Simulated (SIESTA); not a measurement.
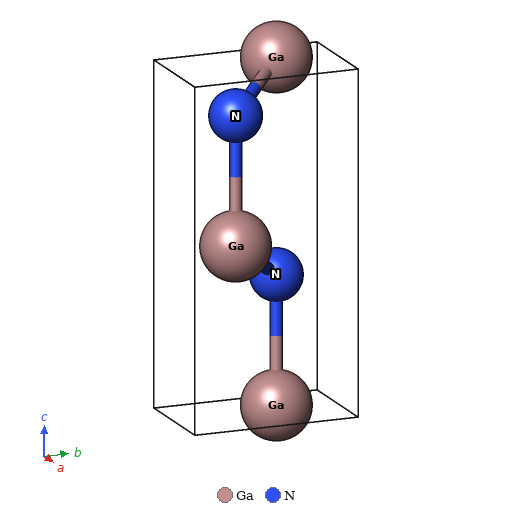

System: GaN, space group P6_3mc (No. 186). The picture shows the conventional cell.

The given structure:
```yaml
crystal:
  lattice:
    - [3.18000, 0.00000, 0.00000]
    - [-1.59000, 2.75396, 0.00000]
    - [0.00000, 0.00000, 5.16600]
  atoms:
    - { symbol: Ga, position: [0.66667, 0.33333, 0.50000] }
    - { symbol: Ga, position: [0.33333, 0.66667, 0.00000] }
    - { symbol: N, position: [0.66667, 0.33333, 0.87500] }
    - { symbol: N, position: [0.33333, 0.66667, 0.37500] }
```

Method: DFT in numerical atomic orbitals with pseudopotentials, no spin polarisation; energies at scaled volumes of the given cell, shape and fractions fixed, counted from the fit's minimum, third-order Birch-Murnaghan fit (SIESTA 5.4.2). Level: PBE.

k mesh 10×10×5; occupations Fermi–Dirac; smearing width 0.05 eV; potentials PseudoDojo 0.4 standard, converted to PSML, two zetas on semicore shells; program settings basis DZ, mesh cutoff 800 Ry.

Predict the energy and pressure against volume. The volume takes the values 10.63, 10.86, 11.08, 11.31, 11.54, 11.76, 11.99 Å³/atom.

A third-order Birch–Murnaghan fit gives V0 = 11.90 Å³/atom, B0 = 174 GPa and B′ = 4.7. The energy falls from 91.26 meV/atom at volume 10.63 Å³/atom to 0.36 meV/atom at 11.99 Å³/atom. The pressure falls from 25.51 GPa at volume 10.63 Å³/atom to −1.23 GPa at 11.99 Å³/atom, and changes sign near 11.90 Å³/atom.

```csv
volume (Å³/atom),energy (meV/atom),pressure (GPa)
10.63,91.26,25.51
10.86,59.17,19.92
11.08,34.96,14.53
11.31,17.74,10.01
11.54,6.47,5.99
11.76,0.85,2.05
11.99,0.36,-1.23
```

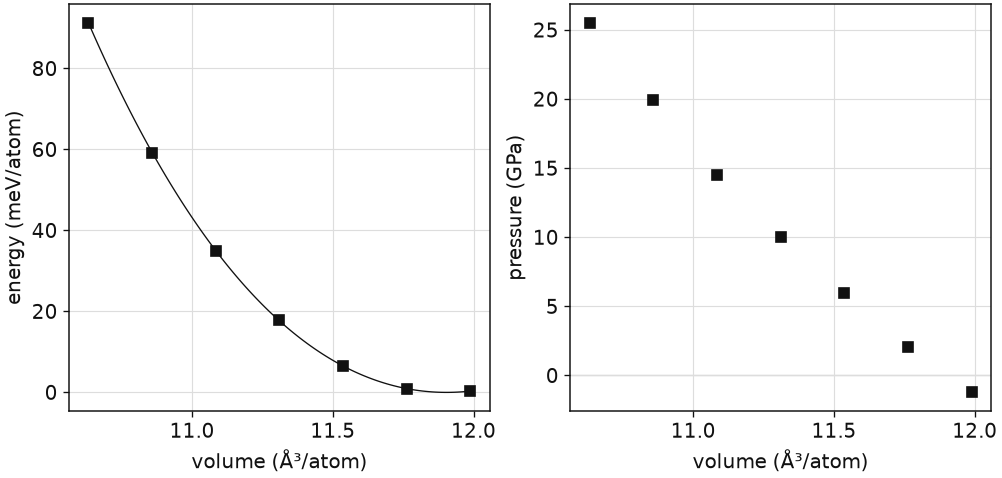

Caveats: basis without polarisation orbitals; mulliken charges mean little with such far-reaching orbitals; the atomic fractions, and in a volume scan the shape, are frozen while scaling, which makes layered, chain and framework solids too stiff.

Timing: the PBE equation of state behind this (4 atoms in its input) took 4.9 min on one thread of Intel Xeon 6975P-C (Granite Rapids). The host was shared, so the time is rough.
